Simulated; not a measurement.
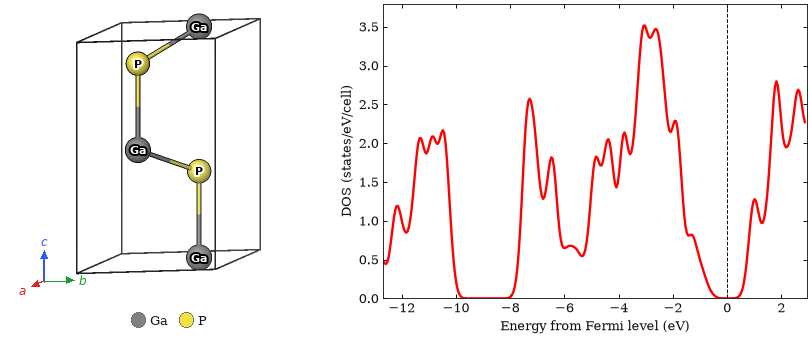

Density of states, beside the structure. Energies are counted from the Fermi level, put mid-gap where there is a gap. The curve is built from the levels of the k mesh with Gaussians 0.4 eV wide, which also blur the band edges.

System: GaP, space group P6_3mc (No. 186), 4 atoms in the cell.

Level of theory: DFT, PBE, plane waves, PAW, no spin polarisation, 6×6×4 k mesh, 420 eV cutoff.

> Metal or insulator, going by the density of states?

There is a gap; over the k points computed it is 1.37 eV (direct among those points).

> How wide is the upper valence band?

The upper group of valence states starts about 6.9 eV under the valence-band top (which lies at −0.7 eV on this axis), with a gap beneath it; it holds about 12 electrons a cell.

Run time: the PBE single point behind this (4 atoms in its input) took 1.8 s on 4 threads of Arm Neoverse N1, with a peak memory of 0.33 GiB. The host was shared, so the time is rough. The program was a development build.
